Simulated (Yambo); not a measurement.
System: antifluorite-type K₂Se, space group Fm-3m (No. 225), 3 atoms in the primitive cell; cubic a = 7.676 Å. Starting point: PBEsol, PseudoDojo 0.4 SR PBEsol stringent, no spin polarisation, no spin-orbit coupling, 4×4×4 k mesh, 1415 eV cutoff, fixed occupations (Yambo). Many-body step: G0W0 with frequency dependence of W plasmon pole, bands in the response 71, bands in the self-energy 71, cutoff of the response matrix 18 Ry and cutoff of exchange and Vxc 104 Ry.

In PBEsol the smallest gap over these k points is 2.08 eV, with direct gaps of 2.22 eV at Γ and 3.33 eV at X.

Q: What does G0W0 give?

A: Over the k points that were corrected, the smallest gap goes from 2.08 eV in PBEsol (X to Γ) to 3.96 eV in G0W0 (X to Γ), a change of +1.88 eV (+90 %). Counted from the valence top, the lowest empty level moves by +1.88 eV at Γ and +2.05 eV at X: a spread of 0.17 eV on a mean of 1.96 eV, so one scissor shift describes this level well. Only two empty levels a point were corrected, so a higher one could drop under them. The quasiparticle weight (renormalisation factor) lies between 0.80 and 0.85 for the top filled and first empty levels.

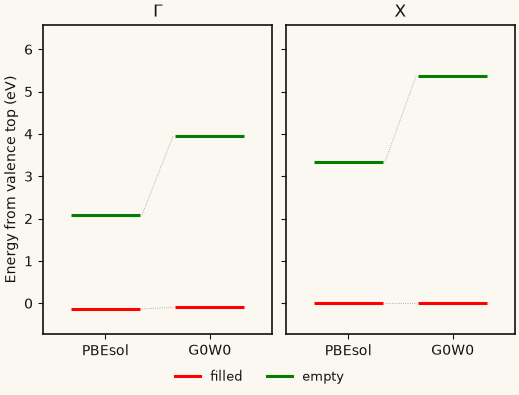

Levels at Γ and X in PBEsol and in G0W0, each set counted from its own valence top. Only the states that were corrected are drawn, so degenerate partners can be missing.

| k point | PBEsol direct gap (eV) | G0W0 direct gap (eV) |
| --- | --- | --- |
| Γ | 2.22 | 4.06 |
| X | 3.33 | 5.38 |

The screening block or the number of bands is too small for a converged GW gap. Spin-orbit coupling is left out, which matters for Se. The k mesh is thin for GW. Bands, cutoffs and mesh are finite, so these values aren't at the basis limit.

Timing: the Yambo run behind this (3 atoms in its input) took 82 min (wall time) on one thread of AMD EPYC 7571. The host was shared, so the time is rough. The ground-state run before it isn't counted.
